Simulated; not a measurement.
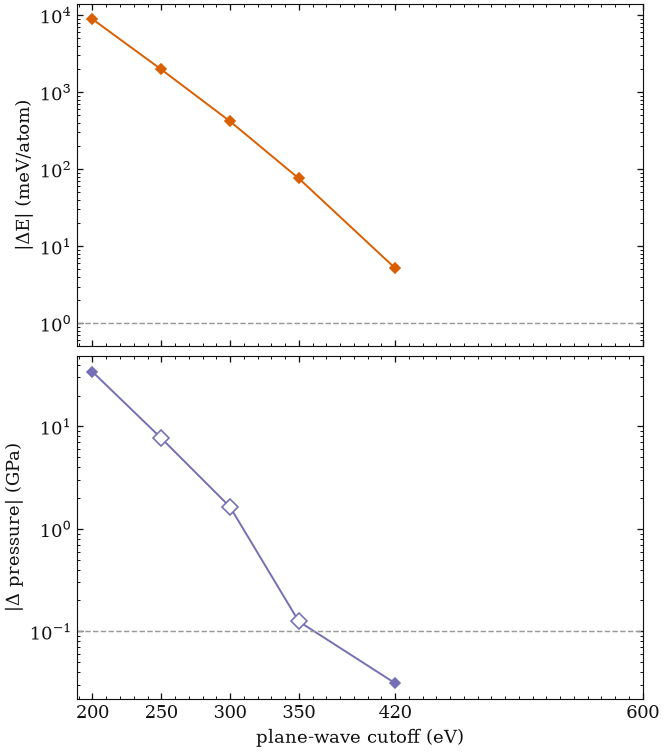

Scan of the plane-wave cutoff (density cutoff scaled with it).
System: NiO$_{2}$ (P1, 3 atoms in the cell).
Method: DFT PBE, scalar-relativistic, plane waves, PAW; 10×10×6 k-mesh, Gaussian smearing of 0.02 eV, no spin polarisation.
ΔE is the free energy less its value at the largest setting, 600 eV.
Dashed lines or grey bands mark the tolerance: 1 meV/atom and 0.1 GPa.
On logarithmic panels, open markers lie below the reference value and filled ones above.
The pressure holds the program's Pulay correction for the finite basis; without it, low cutoffs would be much further off.
The atoms sit off their equilibrium sites.

> What is enough for the free energy to 1 meV/atom?

The free energy at the last setting but one, 420 eV, is still more than 1 meV/atom from the largest setting's value, so the scan doesn't show it converged. It is off by 8800 meV/atom at 200 eV, 420 meV/atom at 300 eV and 5.2 meV/atom at 420 eV (always above it). The smaller bases give higher energies, which fall towards the limit as the basis grows.

> How does the pressure behave (tolerance 0.1 GPa)?

The pressure is within 0.1 GPa of the largest setting's value from 420 eV on. It is off by 34 GPa at 200 eV, 1.6 GPa at 300 eV and 0.12 GPa at 350 eV.

Timing: 6 timed runs behind this (PBE single point; inputs of 3 atoms) took 19 to 65 s of wall time each (median 25 s), on one thread of Intel Xeon at 2.5 GHz (Skylake/Cascade Lake). Launch command: `dft run input.yaml --threads 1 --pin off --max-ram 2560MiB --backend cpu --events-out ev --progress --plain --runs-dir out`. The hosts were shared, so the times are rough. The program was a development build.
